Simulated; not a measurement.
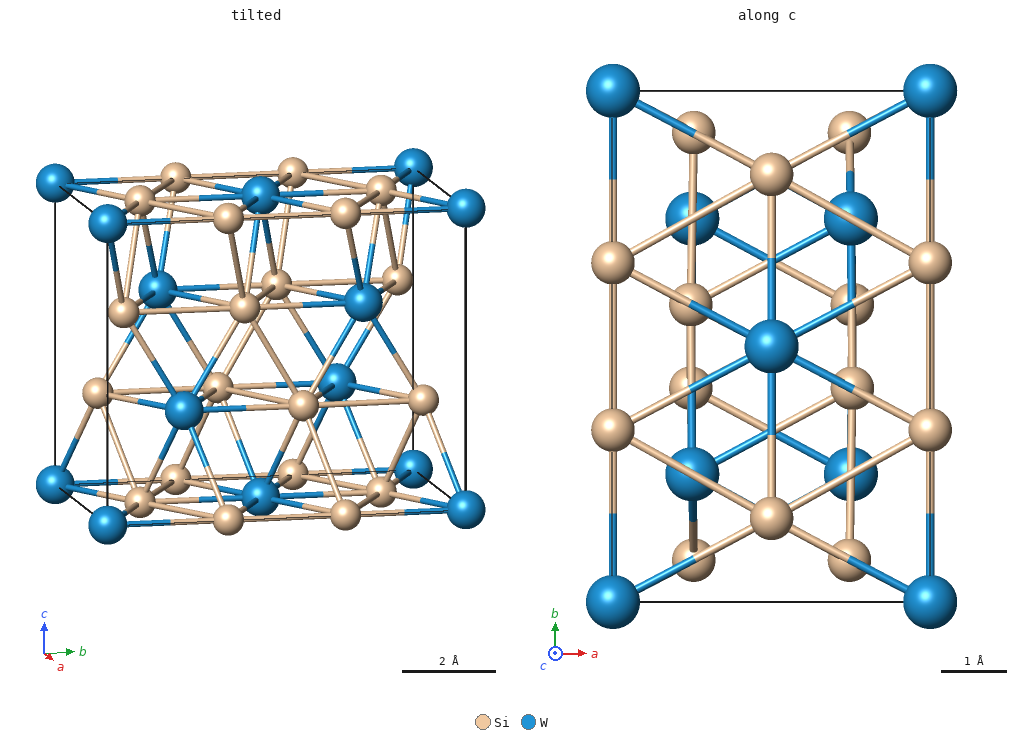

A ball-and-stick rendering, viewed slightly off an axis and along the c axis. Thin lines show the conventional unit cell, with boundary atoms drawn in all their periodic places. Cell: a = 4.923 Å, b = 7.932 Å, c = 6.609 Å, α = 90.00°, β = 90.00°, γ = 90.00°.

Describe the arrangement of the atoms.

The solid is Si$_{2}$W. The structure has C222 (No. 21) symmetry and a base-centred orthorhombic lattice. With Z = 6, the cell contains 12 Si, 6 W. Within bonding distance, the neighbour counts come to Si 10 and W 10. Some metal-metal contacts may not be counted.

Its origin is a structure listed in the Materials Project. The cell was then strained or its atoms displaced on purpose. It was run through an electronic-structure code as a DFT input.

At this level of theory the run's own cell isn't at rest (stretched, at -13 GPa), so its distances can differ from those at equilibrium, the more so the softer the solid.

The r2SCAN single point behind this (9 atoms in its input) took 3.3 min (wall time) on 2 threads of Arm Neoverse N1, with a peak memory of 1.2 GiB. The host was shared with other jobs. The program was a development build.
